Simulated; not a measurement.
System LiBr (space group P6_3mc, No. 186); source of the atomic positions: the geometry relaxed in a fixed cell with the program, DFT PBE, scalar-relativistic, plane waves, PAW.

```xyz
4
Lattice="4.1399 0.0000 0.0000 -2.0699 3.5852 0.0000 0.0000 0.0000 6.6933" Properties=species:S:1:pos:R:3 pbc="T T T"
Li    2.0699    1.1951    5.8692
Li    0.0000    2.3902    2.5225
Br    2.0699    1.1951    3.3341
Br    0.0000    2.3902    6.6807
```

Bonds are taken as Br–Li below 2.9 Å; no other contact counts. Atoms with one bond or none are removed and atoms with two bonds are replaced by edges, until no such atom is left.

What net does this leave?

The result is a uninodal 4-connected, three-periodic net: Li and Br are 4-connected nodes. It is the lon net, known from lonsdaleite, wurtzite and tridymite. It is a single net, without interpenetration.

```tsv
node	links	point symbol	coordination sequence
Li and Br	4	6⁶	4 12 25 44 67 96 130 170
```

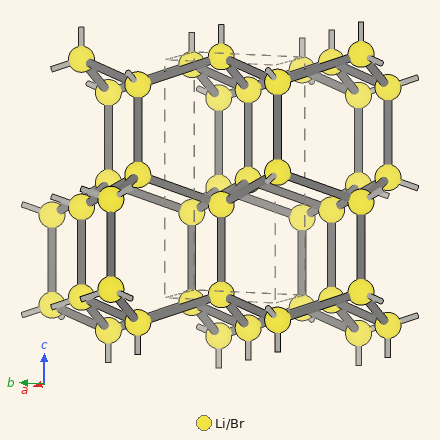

Nodes are coloured by topological kind. Short stubs are edges that leave the cut-out.

Time and hardware: the PBE relaxation behind this (4 atoms in its input) needed 4.3 s of wall time on one thread (processor not recorded). The program was a development build.
